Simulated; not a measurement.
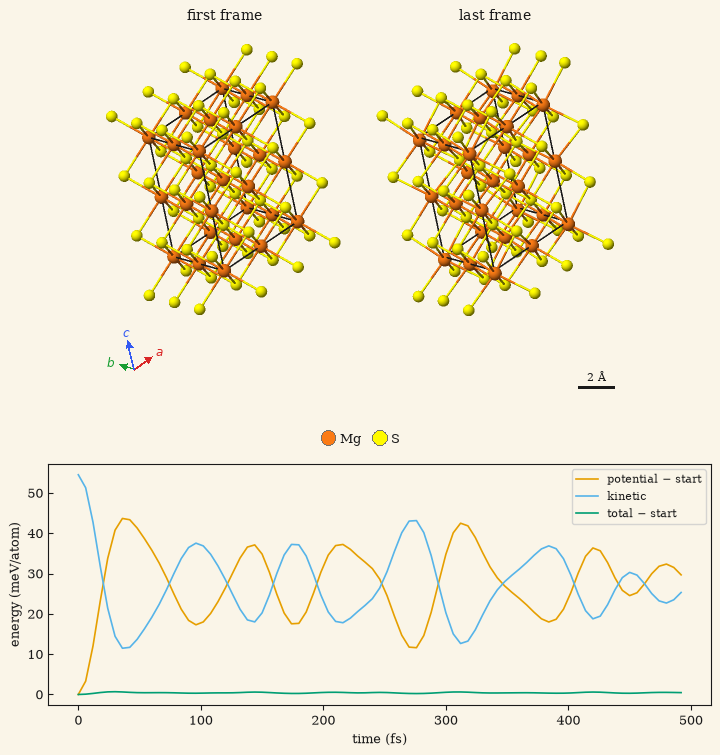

Molecular dynamics of a 16-atom cell of MgS (set up in Fm-3m), 492 fs long. Style: ball-and-stick. Shown: the reduced simulation cell, slightly off an axis. Bonds to atoms that aren't drawn are left out. Lengths and directions refer to the drawn axes.

Level of theory: DFT PBE, scalar-relativistic, plane waves, PAW. Run with plane-wave cutoff 420 eV; k-point mesh 2 × 2 × 2; Fermi-Dirac smearing 0.0388 eV; volume 1.01 times that of the reference cell; constant energy (NVE); velocities drawn for 450 K; time step 6 fs.

Question: Check the integration.

Answer: The total energy stays between 0 and 0.69 meV per atom of its start. A straight-line fit has a slope that amounts to +0.035 meV per atom over 492 fs (0.1 % of the mean kinetic energy), and the ripple about it is 1.3 % of the kinetic energy's fluctuation. With a drift under 2 % and a ripple under 7 %, the integration is accurate. The time step of 6 fs is long for the fastest vibrations here (lightest element magnesium). The mean temperature in the second half is 229 K (standard deviation 63 K). The first frame carries almost no forces, so kinetic energy first flows into potential energy: the temperature drops from 450 to 95 K within 36 fs, and without a thermostat its mean stays below the start. The potential energy in the second half lies on average 27.2 meV per atom above the first frame. The mean pressure there is 1.1 GPa.

Cost: 96 s on 4 threads of Intel(R) Xeon(R) 6975P-C (Granite Rapids), with other jobs on the host, peak memory 0.76 GiB.
